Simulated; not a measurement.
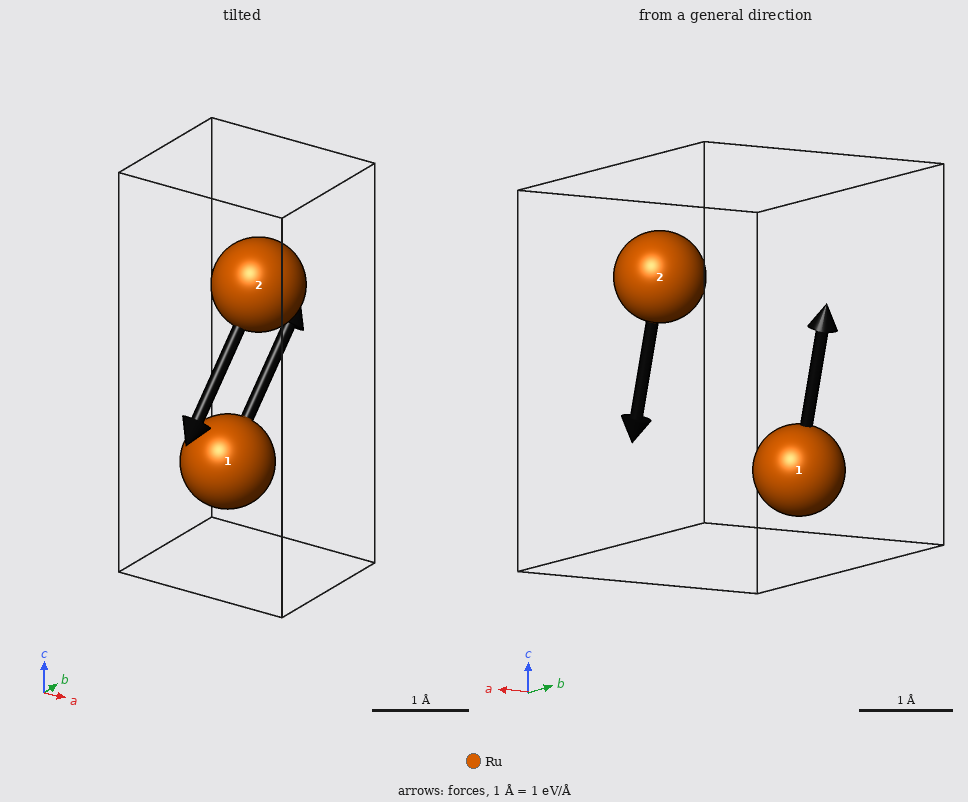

Structure drawing (spheres-only), viewed slightly off an axis and from a general direction. One simulation cell is outlined, and atoms on its boundary appear in each equivalent place. The arrows are the computed forces on the atoms.

System: Ru. Electronic-structure method: DFT PBEsol, scalar-relativistic, plane waves, PAW. Parameters: a basis cut at 420 eV, a 24×24×12 k-point grid, Gaussian smearing of 0.15 eV, no spin polarisation.

Q: Has this structure been optimised to equilibrium?

A: No. The atoms still feel forces of up to about 1.4 eV/Å, far above a usual threshold of 0.01 to 0.03 eV/Å.

Q: Identify the atom with the maximum force.

A: Ru1 and Ru2, about 1.4 eV/Å.

The structure comes from a structure as deposited in the Crystallography Open Database. The cell was then strained or its atoms displaced on purpose. An electronic-structure calculation with the program was run on it.

The PBEsol single point behind this (2 atoms in its input) took 27 s (wall time) on one thread of Intel Xeon Platinum 8488C (Sapphire Rapids), with a peak memory of 1 GiB. The host was shared, so the time is rough. The program was a development build.
